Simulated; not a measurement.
# Single-point calculation of Ti6CO (part 1 of 2)

The run: single-point calculation of Ti6CO (slab, 8 atoms in the cell). Method and program: DFT, PBE, dispersion d3bj, plane waves, PAW, PAW set soft_1, no spin polarisation.

The structure derives from an entry of the Crystallography Open Database. Some settings of this run were made unusual or wrong on purpose. Figures and captions count atoms from 1; the log counts them from 0 in places.

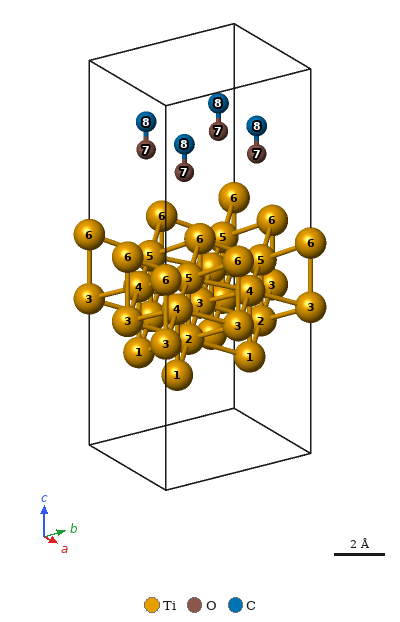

Figure 1. The structure (ball-and-stick view of the 2 × 2 repeat of the cell, with the vacuum cut short, seen slightly off an axis; atoms are numbered from 1 in the order of the input). An atom can appear more than once, as a periodic image.

### Input file
```yaml
crystal:
  lattice:
    - [4.5189557244, 0.0, 0.0]
    - [-2.2594778622, 3.9135304559, 0.0]
    - [0.0, 0.0, 22.8376940545]
  atoms:
    - { symbol: Ti, position: [0.6666666667, 0.3333333333, 0.1751490317] }
    - { symbol: Ti, position: [0.3333333333, 0.6666666667, 0.2155396233] }
    - { symbol: Ti, position: [0.0, 0.0, 0.255930215] }
    - { symbol: Ti, position: [0.6666666667, 0.3333333333, 0.2940630342] }
    - { symbol: Ti, position: [0.3333333333, 0.6666666667, 0.3250246441] }
    - { symbol: Ti, position: [0.0, 0.0, 0.3716528488] }
    - { symbol: O, position: [0.2222222222, 0.6666666667, 0.5117720741] }
    - { symbol: C, position: [0.2222222222, 0.6666666667, 0.5621274207] }
basis:
  ecutwfc: 420
kpoints:
  mp_grid: { grid: [6, 6, 1] }
hamiltonian:
  xc: pbe
  pseudopotentials: { kind: paw, paw: { folder: soft_1 } }
  dispersion: d3bj
scf:
  occupations: { method: gaussian, width: 0.1 }
  convergence: { dr2_threshold: 1.0e-20 }
  max_iter: 80
output:
  forces: true
  eigenvalues: true
efield:
  axis: 3
  dipole_correction: true
  ramp_width: 0.04
```

Hardware: 1 thread of AMD EPYC (Zen 5), 32 GiB of memory available, shared host.

Run as:
```bash
dft run input.yaml --threads 1 --pin off --max-ram 3072MiB --backend cpu --events-out ev --progress --plain --runs-dir out
```

### The program's output
```
Engine: dft, x86_64-unknown-linux-gnu
Pseudopotentials: kind: paw
Pseudopotential: Ti, paw, valence charge 12, recommended cutoff 420 eV (normal), [file]
Pseudopotential: O, paw, valence charge 6, recommended cutoff 420 eV (normal), [file]
Pseudopotential: C, paw, valence charge 4, recommended cutoff 420 eV (normal), [file]
Functional definition: PBE
  parameter kappa = 0.804
  parameter beta = 0.06672455060314922
  exchange = pbe_x(kappa = kappa, mu = beta*pi^2/3)
  correlation = pbe_c(beta = beta)
Crystal: 8 atoms, lattice volume = 403.886 Å³
Basis set: ecut = 420 eV, 7907 PW (Γ), exchange–correlation on 64×64×320 points (8 copies of the dense FFT grid, shifted against one another)
Bands: 50, of which v1, the nominal top of the filled ones, is band 41 counted from 1 (40 counted from 0)
Symmetry: 1 space group operations
Space group: P1 (ITA 1), of the structure as read, at distance tolerance 7.4e-5 Å
k-points: 20 of 36 (time reversal used)
Non-local potential: Ti, projectors of the file, l = 0: 3, l = 1: 2, l = 2: 3, l = 3: 1
Non-local potential: O, projectors of the file, l = 0: 2, l = 1: 2, l = 2: 1
Non-local potential: C, projectors of the file, l = 0: 2, l = 1: 2, l = 2: 1
PAW form: soft (Blöchl's): semilocal exchange-correlation on the pseudo side does not see the compensation charge
PAW one-centre angular grid: Ti, 590 points (default); XC on 64 Gauss nodes
PAW one-centre angular grid: O, 110 points (default); XC on 64 Gauss nodes
PAW one-centre angular grid: C, 110 points (default); XC on 64 Gauss nodes
Initial wavefunctions: pseudopotential atomic-orbital guess
Functional: x = pbe(κ = 0.804, μ = 0.2195149727645171), c = pbe(β = 0.06672455060314922)
```

Of two timed runs behind this (inputs of 8 atoms), the shorter took 23 s of wall time and the longer 36 s, on one thread of AMD EPYC 9R45 (Zen 5). Among them: PBE+D3(BJ) single point, 23 s. The machines were shared, so the times are rough. The program was a development build.
